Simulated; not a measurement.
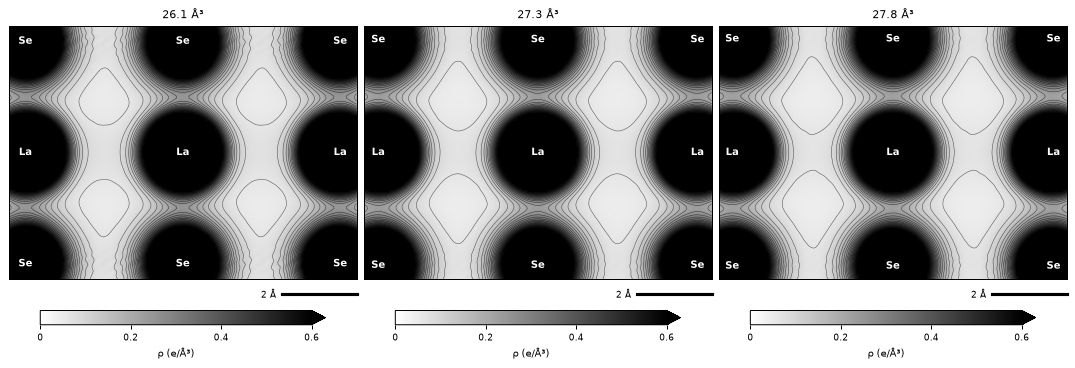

LaSe. The valence electron density of cells scaled evenly to different volumes (given per atom above each panel), on the (011̄) plane of each (indices in the axes of the cell below), at one length scale and on one colour scale.

These are results of Kohn-Sham DFT of a periodic cell, PBE, built-in PAW, not measurements.

In a PAW calculation such maps are meaningful between the atoms, not at the nuclei.

The largest cell:

```cif
data_structure
_symmetry_space_group_name_H-M 'P 1'
_symmetry_Int_Tables_number 1
_cell_length_a 4.2851
_cell_length_b 4.2851
_cell_length_c 4.2851
_cell_angle_alpha 60.000
_cell_angle_beta 60.000
_cell_angle_gamma 60.000
_cell_volume 55.64
loop_
_atom_site_label
_atom_site_type_symbol
_atom_site_fract_x
_atom_site_fract_y
_atom_site_fract_z
_atom_site_occupancy
La1 La 0.00000 0.00000 0.00000 1
Se1 Se 0.50000 0.50000 0.50000 1
```

| volume (Å³/atom) | La–Se contact in the plane (Å) | ρ at its midpoint (e/Å³) | pressure (GPa) | 
| --- | --- | --- | --- |
| 26.15 | 2.968 | 0.247 | 7.1 | 
| 26.71 | 2.989 | ? | ? | 
| 27.26 | 3.010 | 0.230 | 3.3 | 
| 27.82 | 3.030 | 0.222 | 1.7 | 

Estimate the missing row, and compare with the calculation.

Over the known rows ln ρ falls by 1.72 per Å of La–Se distance (a least-squares line), which gives 0.238 e/Å³ at 2.989 Å; the calculation gives 0.238 e/Å³. For the pressure, a straight line in volume between the neighbouring rows gives 5.2 GPa; the calculation gives 5.1.

Time and hardware: 4 timed runs behind this (PBE single point; inputs of 2 atoms) took 2.5 to 2.8 s of wall time each, on one thread of Intel Xeon at 2.3 GHz. Launch command: `dft run input.yaml --threads 1 --pin off --max-ram 3584MiB --backend cpu --events-out ev --progress --plain --runs-dir out`. The hosts were shared, and the program was a development build.
